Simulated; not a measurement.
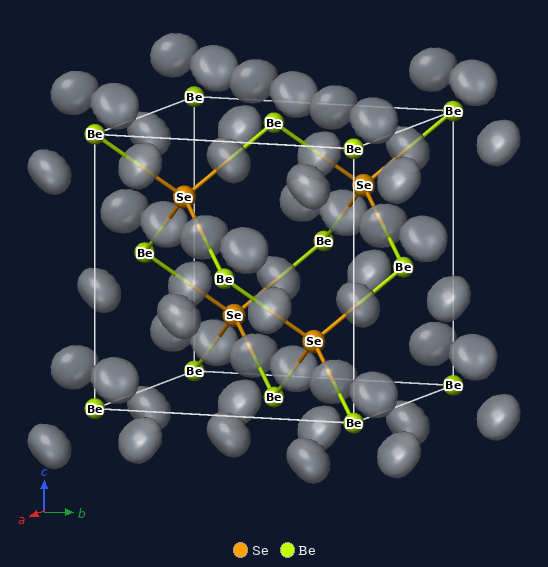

The picture shows: BeSe. Isosurface of the ELF at 0.85 (grey), seen slightly off an axis. Only the valence region is drawn (cores and ρ < 0.01 e/Å³ removed). Sticks mark near contacts.

Space group F-43m.

The calculation used an electronic-structure code, Kohn-Sham DFT of a periodic cell, r2SCAN0 with D3(BJ), spin-orbit coupling, built-in PAW.

Describe the localisation domains.

Answer. The surface consists of 16 regions between bonded Be–Se atoms (shared pairs), counted in one cell of 8 atoms. Regions shared between cells count once. Along the contacts the grid gives the following. Be–Se (2.25 Å): the ELF peaks at about 0.90 between the atoms: a shared but strongly polarised pair.

Time and hardware: the run behind this (2 atoms in its input) took 69 s of wall time on 2 threads of Arm Neoverse V1, with a peak memory of 1.5 GiB. The host was shared, so the time is rough. The program was a development build.
